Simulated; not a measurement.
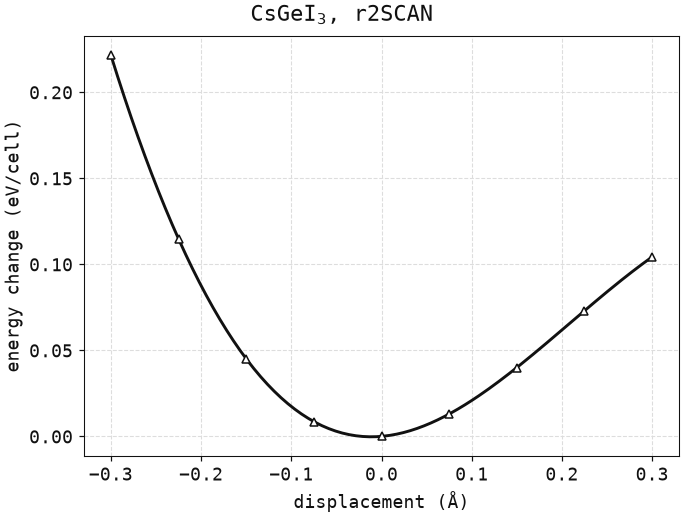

The figure shows the energy change against displacement for CsGeI₃, space group R3m (No. 160).

The given structure:
```yaml
crystal:
  lattice:
    - [4.17910, 2.41280, 3.53660]
    - [-4.17910, 2.41280, 3.53660]
    - [0.00000, -4.82561, 3.53660]
  atoms:
    - { symbol: Cs, position: [0.01000, 0.01000, 0.01000] }
    - { symbol: Ge, position: [0.53943, 0.53943, 0.53943] }
    - { symbol: I, position: [0.50693, 0.99874, 0.50693] }
    - { symbol: I, position: [0.50693, 0.50693, 0.99874] }
    - { symbol: I, position: [0.99874, 0.50693, 0.50693] }
```

How it was computed, with an electronic-structure code: all atoms of one element of a crystal moved along a line, all else fixed, by plane-wave density functional theory with PAW datasets, free energies less that of the undisturbed cell, pressure positive in compression; scalar-relativistic. Level: r2SCAN, no spin polarisation.

```
       setting                              value
   wave cutoff                             500 eV
        k mesh                              6×6×6
   occupations                           Gaussian
smearing width                            0.05 eV
       k shift             (0, 0, 0) (mesh steps)
         start                           as given
 moved element                                  I
     direction  (0, 0, 1) (Cartesian unit vector)
```

From this curve and the settings, what does the calculation give for the force along the direction (sum over moved atoms), pressure and gap on the k mesh at the same points?

The force along the direction (sum over moved atoms) goes from 1.68 eV/Å at displacement −0.300 Å to −0.37 eV/Å at 0.300 Å, not monotonically, with a low of −0.44 eV/Å at 0.225 Å, and changes sign near −0.010 Å. The pressure falls from 2.054 GPa at displacement −0.300 Å to −0.183 GPa at 0.300 Å, and changes sign near 0.173 Å. The gap on the k mesh stays open and runs from 1.101 eV at displacement −0.300 Å to 0.748 eV at 0.300 Å.

```json
{"displacement (Å)": "-0.300", "force along the direction (sum over moved atoms) (eV/Å)": "1.68", "pressure (GPa)": "2.054", "gap on the k mesh (eV)": "1.101"}
{"displacement (Å)": "-0.225", "force along the direction (sum over moved atoms) (eV/Å)": "1.17", "pressure (GPa)": "1.592", "gap on the k mesh (eV)": "1.059"}
{"displacement (Å)": "-0.150", "force along the direction (sum over moved atoms) (eV/Å)": "0.70", "pressure (GPa)": "1.177", "gap on the k mesh (eV)": "1.017"}
{"displacement (Å)": "-0.075", "force along the direction (sum over moved atoms) (eV/Å)": "0.29", "pressure (GPa)": "0.813", "gap on the k mesh (eV)": "0.975"}
{"displacement (Å)": "0.000", "force along the direction (sum over moved atoms) (eV/Å)": "-0.04", "pressure (GPa)": "0.501", "gap on the k mesh (eV)": "0.933"}
{"displacement (Å)": "0.075", "force along the direction (sum over moved atoms) (eV/Å)": "-0.28", "pressure (GPa)": "0.243", "gap on the k mesh (eV)": "0.892"}
{"displacement (Å)": "0.150", "force along the direction (sum over moved atoms) (eV/Å)": "-0.42", "pressure (GPa)": "0.043", "gap on the k mesh (eV)": "0.853"}
{"displacement (Å)": "0.225", "force along the direction (sum over moved atoms) (eV/Å)": "-0.44", "pressure (GPa)": "-0.100", "gap on the k mesh (eV)": "0.820"}
{"displacement (Å)": "0.300", "force along the direction (sum over moved atoms) (eV/Å)": "-0.37", "pressure (GPa)": "-0.183", "gap on the k mesh (eV)": "0.748"}
```

Note: reference crystal is not relaxed.

Time and hardware: 9 of the runs behind this (r2SCAN single point; inputs of 5 atoms) needed 61 to 91 s of wall time each (median 64 s), on one thread of Arm Neoverse V1. Launch command: `dft run input.yaml --threads 1 --pin off --max-ram 2560MiB --backend cpu --events-out ev --progress --plain --runs-dir out`. The hosts were shared, and the program was a development build.
